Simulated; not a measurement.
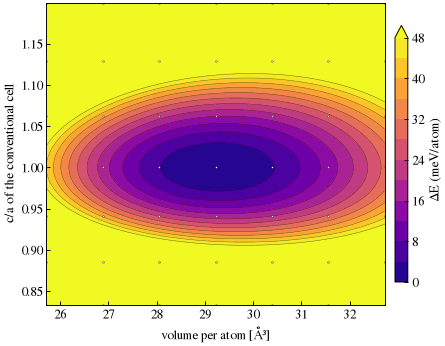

CaZn (Fm-3m, No. 225; 2 atoms in the cell). The energy is mapped over volume and the cell's shape. Coordinates scanned: (1) volume per atom; (2) c/a of the conventional cell. Nothing is relaxed (symmetry fixes all fractional coordinates). The grid has 7 × 7 points. Points are written as (first, second). All energies are given in meV/atom relative to the lowest grid point. The calculation used DFT PBE, scalar-relativistic, plane waves, PAW. Settings: cutoff 520 eV, k-mesh 14×14×14, gaussian smearing 0.15 eV, no spin polarisation.

The picture shows filled contours, dots at the grid points, one colour for all values above the top of the scale. Between grid points the surface is interpolated.

**Estimate the position of the minimum and the force constants in these coordinates.**

The interpolated minimum is at volume per atom ≈ 29.22 Å³, c/a of the conventional cell ≈ 1.000. The curvatures there are about 0.012 eV/(Å³)² and 19 eV, with a cross term of about 0 eV/Å³ (per cell of 2 atoms). Round the minimum the two coordinates are nearly uncoupled.

The run behind this (2 atoms in its input) took 10 min (wall time) on one thread of Arm Neoverse V2. The command was `dft run input.yaml --threads 1 --pin off --max-ram 2048MiB --backend cpu --events-out ev --progress --plain --runs-dir out`. The host was shared with other jobs. The program was a development build.
